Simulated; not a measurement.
# Ca₂Mg₅Si₈H₂O₂₄: band-structure calculation (part 2 of 2)

Continued. System: Ca₂Mg₅Si₈H₂O₂₄ (C2/m, 41 atoms in the cell). Method: DFT PBEsol, scalar-relativistic, plane waves, PAW, no spin polarisation; cutoff 420 eV, 4×4×6 k-mesh, Gaussian smearing of 0.02 eV. The structure derives from an entry of the Crystallography Open Database.

Log, continued:
```
  k-point 1: bands = ["-66.7848", "-66.7839", "-66.7796", "-66.6513", "-66.6513", "-33.7653", "-33.7525", "-33.7477", "-33.7427", "-33.7389", "-33.7385", "-33.7306", "-33.7235", "-33.7148", "-33.6234", "-33.6234", "-33.6032", "-33.6025", "-33.5933", "-33.5933", "-32.5669", "-32.5667", "-14.6803", "-14.5973", "-14.5263", "-14.4918", "-14.0645", "-13.9580", "-13.9128", "-13.8371", "-13.6459", "-13.6178", "-13.4543", "-13.3235", "-13.0824", "-13.0454", "-12.9763", "-12.9615", "-12.7851", "-12.4675",
      "-12.4109", "-12.2765", "-12.2219", "-12.1913", "-11.9808", "-11.9663", "-11.9268", "-11.8246", "-11.4921", "-11.4370", "-11.1415", "-11.1371", "-3.8775", "-3.8161", "-3.2185", "-3.1311", "-1.5025", "-1.4476", "-1.3731", "-0.9355", "-0.8596", "-0.5197", "-0.5056", "-0.4311", "-0.4031", "-0.1985", "0.0724", "0.2026", "0.3383", "0.3462", "0.4913", "0.6396", "0.6690", "0.7435", "0.8658", "1.0234", "1.0782", "1.2157", "1.3003", "1.3327",
      "1.4665", "1.6607", "1.6746", "1.8266", "1.8708", "2.0330", "2.2305", "2.2541", "2.3715", "2.4997", "2.5409", "2.6778", "2.8106", "2.8153", "2.8632", "2.8999", "2.9244", "2.9662", "3.0523", "3.0947", "3.1377", "3.1398", "3.2153", "3.3498", "3.3613", "3.4151", "3.4155", "3.5258", "3.5898", "3.6059", "3.6887", "3.7524", "3.8152", "3.8212", "4.0877", "4.1136", "4.1298", "4.2526", "4.2605", "4.3065",
      "4.4456", "4.4771", "4.5605", "4.6435", "10.0336", "11.4236", "11.7996", "11.8628", "12.1346", "12.1950", "12.2352", "12.4228", "12.4272", "12.5972", "12.6046", "12.8951", "13.2285", "13.2988", "13.3180", "13.3741", "13.5329", "13.5449", "13.6216", "13.6370", "13.8866", "14.0198", "14.0280", "14.1912", "14.2144", "14.3082", "14.3941", "14.4996", "14.5522", "14.6089", "14.7232", "14.8520", "15.0045", "15.2172", "15.3310", "15.4738",
      "15.5374", "15.6887", "15.7439", "15.9545", "16.1096", "16.2510", "16.4204", "16.4321", "16.7511", "16.8001", "16.8542", "17.0009", "17.0119", "17.1445", "17.1640", "17.3922", "17.4249", "17.5212", "17.5966", "17.8373", "17.8567", "17.9013", "17.9483", "17.9902", "18.1487", "18.2214", "18.2791", "18.4592", "18.4693", "18.5866", "18.8204", "19.0287", "19.1102", "19.1903", "19.2870", "19.3957", "19.4599", "19.5121", "19.6359", "19.8276",
      "20.1546", "20.1939", "20.2739", "20.5781", "20.9136", "21.0541", "21.1828", "21.2358", "21.2506", "21.3105", "21.5696", "21.7059", "21.7126", "21.9146", "22.1117", "22.3000", "22.4668", "22.5539", "22.6134", "22.7078", "22.8006", "22.8636", "23.1774", "23.3061", "23.3540", "23.5821"]
  k-point 2: bands = ["-66.7846", "-66.7839", "-66.7798", "-66.6513", "-66.6513", "-33.7621", "-33.7549", "-33.7500", "-33.7424", "-33.7395", "-33.7391", "-33.7268", "-33.7238", "-33.7160", "-33.6238", "-33.6238", "-33.6029", "-33.6023", "-33.5933", "-33.5933", "-32.5668", "-32.5665", "-14.5578", "-14.4839", "-14.4164", "-14.3446", "-14.1875", "-13.9916", "-13.8862", "-13.8330", "-13.6607", "-13.6379", "-13.5966", "-13.3839", "-13.3200", "-13.2523", "-13.0010", "-12.9817", "-12.7150", "-12.4824",
      "-12.3927", "-12.2869", "-12.2220", "-12.1743", "-11.9396", "-11.9275", "-11.8614", "-11.8386", "-11.4364", "-11.4188", "-11.2072", "-11.1484", "-3.5294", "-3.4812", "-2.7109", "-2.6768", "-1.7525", "-1.7285", "-1.4887", "-1.3700", "-1.0457", "-0.5203", "-0.5030", "-0.4482", "-0.2089", "-0.1849", "0.0261", "0.1554", "0.2295", "0.3338", "0.3618", "0.4768", "0.7794", "0.8464", "0.8942", "0.9329", "0.9958", "1.2339", "1.3053", "1.3157",
      "1.6002", "1.6086", "1.7276", "1.8092", "1.9956", "2.0745", "2.1025", "2.1527", "2.2254", "2.4102", "2.4532", "2.6615", "2.6886", "2.7433", "2.8248", "2.9112", "2.9664", "2.9782", "3.0538", "3.1304", "3.2173", "3.2303", "3.2802", "3.3115", "3.3331", "3.3947", "3.4408", "3.4777", "3.5933", "3.6265", "3.6703", "3.7704", "3.8089", "3.8151", "4.0021", "4.0497", "4.1038", "4.2007", "4.2089", "4.2804",
      "4.3667", "4.3783", "4.4843", "4.5936", "10.8419", "11.7088", "11.8457", "11.9761", "12.0392", "12.2310", "12.2785", "12.4578", "12.4996", "12.6529", "12.7184", "12.8432", "13.2410", "13.2785", "13.3377", "13.4477", "13.5009", "13.5318", "13.5695", "13.7634", "13.8385", "14.1298", "14.1558", "14.2621", "14.3980", "14.5009", "14.5487", "14.6586", "14.7695", "14.7947", "14.8202", "14.9551", "15.1651", "15.3372", "15.4421", "15.4802",
      "15.5407", "15.6946", "16.0008", "16.0533", "16.1830", "16.3117", "16.4390", "16.5698", "16.5758", "16.6425", "16.7671", "16.8470", "16.9478", "17.1099", "17.1454", "17.2323", "17.4108", "17.4249", "17.5786", "17.6148", "17.6313", "17.7102", "17.7461", "17.9468", "18.0090", "18.0249", "18.1084", "18.2103", "18.2278", "18.5478", "18.5533", "18.7831", "18.9310", "19.0477", "19.1254", "19.1757", "19.3919", "19.6259", "19.8788", "19.8847",
      "20.1830", "20.2424", "20.4722", "20.5726", "20.7177", "20.9979", "21.0281", "21.1192", "21.3123", "21.5101", "21.5204", "21.5961", "21.7894", "21.9634", "21.9797", "22.1099", "22.3721", "22.4582", "22.4967", "22.6272", "22.7391", "22.7533", "22.8339", "23.0906", "23.1978", "23.2686"]
  k-point 33: bands = ["-66.7845", "-66.7839", "-66.7799", "-66.6513", "-66.6513", "-33.7598", "-33.7560", "-33.7518", "-33.7424", "-33.7397", "-33.7388", "-33.7257", "-33.7236", "-33.7167", "-33.6240", "-33.6240", "-33.6028", "-33.6022", "-33.5933", "-33.5933", "-32.5667", "-32.5665", "-14.4732", "-14.4593", "-14.3026", "-14.2026", "-14.1700", "-14.0952", "-13.9789", "-13.8506", "-13.7293", "-13.5549", "-13.5404", "-13.5391", "-13.4368", "-13.3934", "-13.0007", "-12.9665", "-12.6551", "-12.5544",
      "-12.3602", "-12.2818", "-12.1912", "-12.1903", "-11.9274", "-11.8979", "-11.8574", "-11.8333", "-11.4385", "-11.3575", "-11.2656", "-11.1575", "-3.2887", "-3.2686", "-2.0764", "-2.0339", "-2.0314", "-2.0125", "-1.9507", "-1.9429", "-0.9534", "-0.5886", "-0.4460", "-0.4411", "-0.0881", "-0.0445", "-0.0161", "0.0121", "0.1971", "0.2318", "0.3075", "0.4260", "0.7486", "0.7572", "0.8319", "0.8925", "0.9954", "1.2484", "1.5012", "1.5273",
      "1.6760", "1.7152", "1.7751", "1.7915", "1.7994", "1.9933", "2.0008", "2.0194", "2.2588", "2.4515", "2.4616", "2.5091", "2.6465", "2.6735", "2.7743", "2.9063", "3.0082", "3.1064", "3.1125", "3.1145", "3.1824", "3.2021", "3.2729", "3.3180", "3.3201", "3.3655", "3.4825", "3.4985", "3.5046", "3.7128", "3.7305", "3.7900", "3.8147", "3.8870", "3.9820", "4.0433", "4.0566", "4.0781", "4.1277", "4.1470",
      "4.3561", "4.4166", "4.4691", "4.6034", "11.6312", "11.7492", "11.8358", "11.9363", "12.0391", "12.1395", "12.3785", "12.3909", "12.5538", "12.5702", "12.7791", "12.8592", "12.9276", "13.1049", "13.2159", "13.4682", "13.5358", "13.6163", "13.8756", "13.9456", "13.9893", "14.1140", "14.2328", "14.2417", "14.2496", "14.3088", "14.5376", "14.6367", "14.9315", "15.0977", "15.1304", "15.1651", "15.3757", "15.5188", "15.5852", "15.5909",
      "15.6549", "15.7935", "16.0707", "16.1207", "16.2964", "16.3567", "16.3711", "16.5301", "16.5709", "16.6450", "16.6547", "16.7120", "16.7211", "16.7405", "16.8552", "17.0906", "17.1615", "17.3283", "17.4106", "17.5181", "17.6346", "17.7359", "17.7415", "17.7956", "17.8355", "17.8915", "18.0249", "18.3334", "18.4754", "18.6997", "18.7419", "18.7606", "18.8299", "18.9895", "19.0489", "19.1029", "19.2240", "19.6319", "19.7707", "19.7930",
      "20.0208", "20.1026", "20.3640", "20.5706", "20.6946", "20.9181", "20.9629", "21.3745", "21.4137", "21.4241", "21.4421", "21.8390", "21.8605", "21.9385", "22.0408", "22.0899", "22.2753", "22.3450", "22.3811", "22.5879", "22.6486", "22.8470", "22.8682", "23.0814", "23.1013", "23.1272"]
--- Löwdin populations: 41 sites ---
  site symbol       q [e]
     0     Ca      8.2365
     1     Ca      8.2365
     2     Mg      8.4082
     3     Mg      8.4082
     4     Mg      8.4027
     5     Mg      8.4027
     6     Mg      8.4059
     7     Si      2.3375
     8     Si      2.3375
     9     Si      2.3375
    10     Si      2.3375
    11     Si      2.3865
    12     Si      2.3865
    13     Si      2.3865
    14     Si      2.3865
    15      H      0.6179
    16      H      0.6179
    17      O      7.0516
    18      O      7.0516
    19      O      7.0516
    20      O      7.0516
    21      O      7.0422
    22      O      7.0422
    23      O      7.0422
    24      O      7.0422
    25      O      7.0421
    26      O      7.0421
    27      O      7.0082
    28      O      7.0082
    29      O      7.0082
    30      O      7.0082
    31      O      6.7940
    32      O      6.7940
    33      O      6.7940
    34      O      6.7940
    35      O      6.8099
    36      O      6.8099
    37      O      6.8099
    38      O      6.8099
    39      O      6.7668
    40      O      6.7668
  spilling = 0.011797 (of n_electrons = 248.000000)
```

File populations.tsv:
```
# site	symbol	l	j	q
# orbitals = lowdin
# n_electrons = 248.000000
# spilling = 0.011797
0	Ca	0_3S	-	1.984998
0	Ca	0_4S	-	0.265349
0	Ca	1_3P	-	5.986160
1	Ca	0_3S	-	1.984998
1	Ca	0_4S	-	0.265349
1	Ca	1_3P	-	5.986160
2	Mg	0_2S	-	1.995978
2	Mg	0_3S	-	0.412547
2	Mg	1_2P	-	5.999706
3	Mg	0_2S	-	1.995978
3	Mg	0_3S	-	0.412547
3	Mg	1_2P	-	5.999706
4	Mg	0_2S	-	1.995415
4	Mg	0_3S	-	0.407583
4	Mg	1_2P	-	5.999665
5	Mg	0_2S	-	1.995415
5	Mg	0_3S	-	0.407583
5	Mg	1_2P	-	5.999665
6	Mg	0_2S	-	1.995910
6	Mg	0_3S	-	0.410304
6	Mg	1_2P	-	5.999680
7	Si	0_3S	-	0.720370
7	Si	1_3P	-	1.617175
8	Si	0_3S	-	0.720370
8	Si	1_3P	-	1.617175
9	Si	0_3S	-	0.720370
9	Si	1_3P	-	1.617175
10	Si	0_3S	-	0.720370
10	Si	1_3P	-	1.617175
11	Si	0_3S	-	0.729370
11	Si	1_3P	-	1.657167
12	Si	0_3S	-	0.729370
12	Si	1_3P	-	1.657167
13	Si	0_3S	-	0.729370
13	Si	1_3P	-	1.657167
14	Si	0_3S	-	0.729370
14	Si	1_3P	-	1.657167
15	H	0_1S	-	0.617909
16	H	0_1S	-	0.617909
17	O	0_2S	-	1.721643
17	O	1_2P	-	5.329968
18	O	0_2S	-	1.721643
18	O	1_2P	-	5.329968
19	O	0_2S	-	1.721643
19	O	1_2P	-	5.329968
20	O	0_2S	-	1.721643
20	O	1_2P	-	5.329968
21	O	0_2S	-	1.725174
21	O	1_2P	-	5.317039
22	O	0_2S	-	1.725174
22	O	1_2P	-	5.317039
23	O	0_2S	-	1.725174
23	O	1_2P	-	5.317039
24	O	0_2S	-	1.725174
24	O	1_2P	-	5.317039
25	O	0_2S	-	1.719106
25	O	1_2P	-	5.323004
26	O	0_2S	-	1.719106
26	O	1_2P	-	5.323004
27	O	0_2S	-	1.719910
27	O	1_2P	-	5.288268
28	O	0_2S	-	1.719910
28	O	1_2P	-	5.288268
29	O	0_2S	-	1.719910
29	O	1_2P	-	5.288268
30	O	0_2S	-	1.719910
30	O	1_2P	-	5.288268
31	O	0_2S	-	1.624513
31	O	1_2P	-	5.169484
32	O	0_2S	-	1.624513
32	O	1_2P	-	5.169484
33	O	0_2S	-	1.624513
33	O	1_2P	-	5.169484
34	O	0_2S	-	1.624513
34	O	1_2P	-	5.169484
35	O	0_2S	-	1.627833
35	O	1_2P	-	5.182112
36	O	0_2S	-	1.627833
36	O	1_2P	-	5.182112
37	O	0_2S	-	1.627833
37	O	1_2P	-	5.182112
38	O	0_2S	-	1.627833
38	O	1_2P	-	5.182112
39	O	0_2S	-	1.610061
39	O	1_2P	-	5.156703
40	O	0_2S	-	1.610061
40	O	1_2P	-	5.156703
```

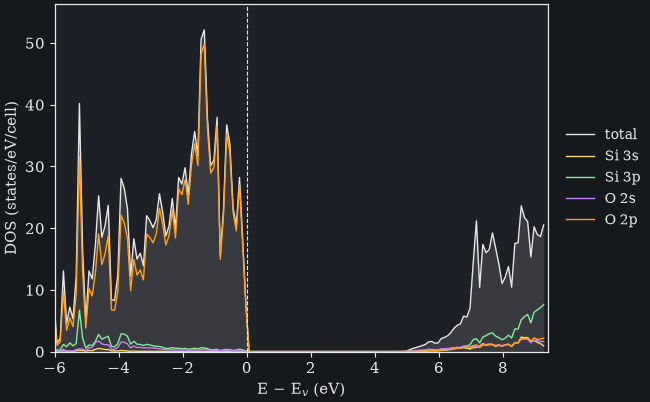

*Density of states (projected on Löwdin-orthogonalised atomic shells), with energies from the valence-band top.*

There is a gap of 4.94 eV on the k-point mesh.

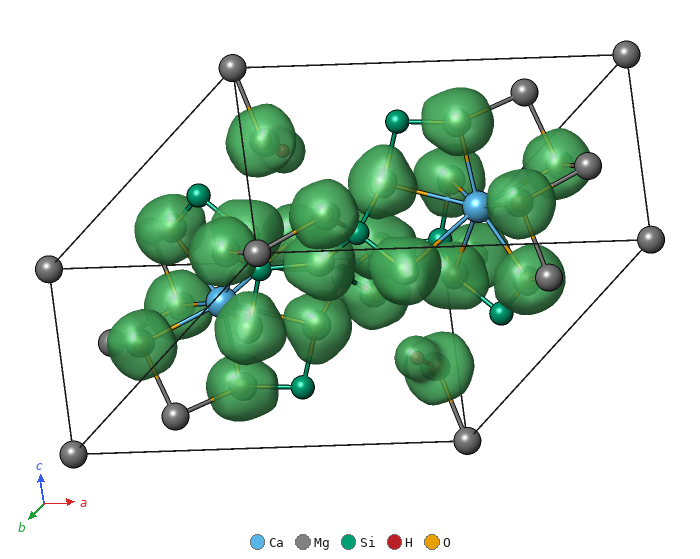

*Isosurface of the ELF at 0.7 (green), seen at an oblique angle. Only the valence region is drawn (cores and ρ < 0.01 e/Å³ removed). Sticks mark near contacts. The outline is the calculation cell.*

Along the contacts the grid gives the following. O–H (0.97 Å): the ELF climbs to about 1 towards the hydrogen, as it does in any bond to H (a covalent bond by its length). Si–O (1.60 Å): the ELF peaks at about 0.85 between the atoms, which marks a polar covalent bond. Core electrons are frozen (PAW), so the fields are smoothed inside the atomic spheres.

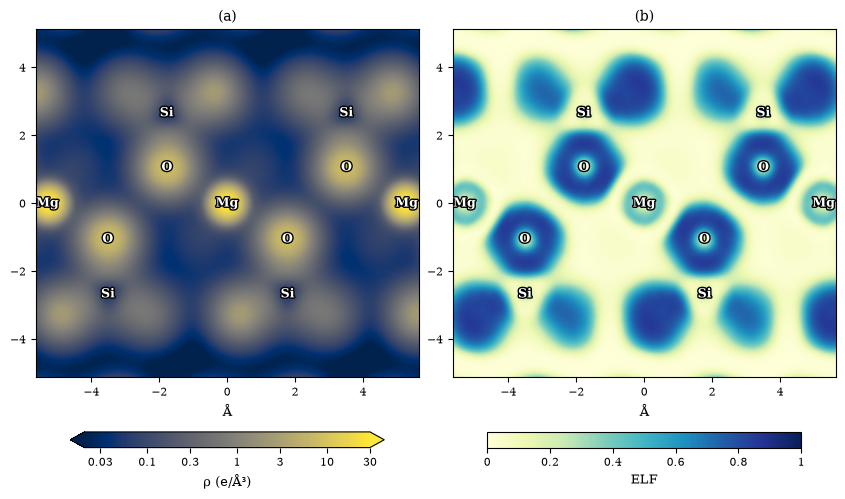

*(a) valence charge density (pseudo); (b) ELF on the (11̄0) plane of the calculation cell.*

The section cuts through Mg, Si and O sites. Si–O (1.61 Å): ρ is about 1.3 e/Å³ halfway; the ELF peaks at about 0.85 between the atoms, which marks a polar covalent bond. Mg–O (2.06 Å): the density is about 0.35 e/Å³ at the midpoint; the ELF is about 0.30 at the midpoint. Away from the nuclei the density in this plane falls to 0.01 e/Å³ at its lowest.

Timing: the PBEsol single point behind this (41 atoms in its input) needed 2.6 min (wall time) on 8 threads of Intel Xeon Platinum 8488C (Sapphire Rapids), with a peak memory of 7.9 GiB. Launch command: `dft run input.yaml --threads 8 --pin off --max-ram 22528MiB --backend cpu --events-out ev --progress --plain --runs-dir out`. The host was shared, and the program was a development build.
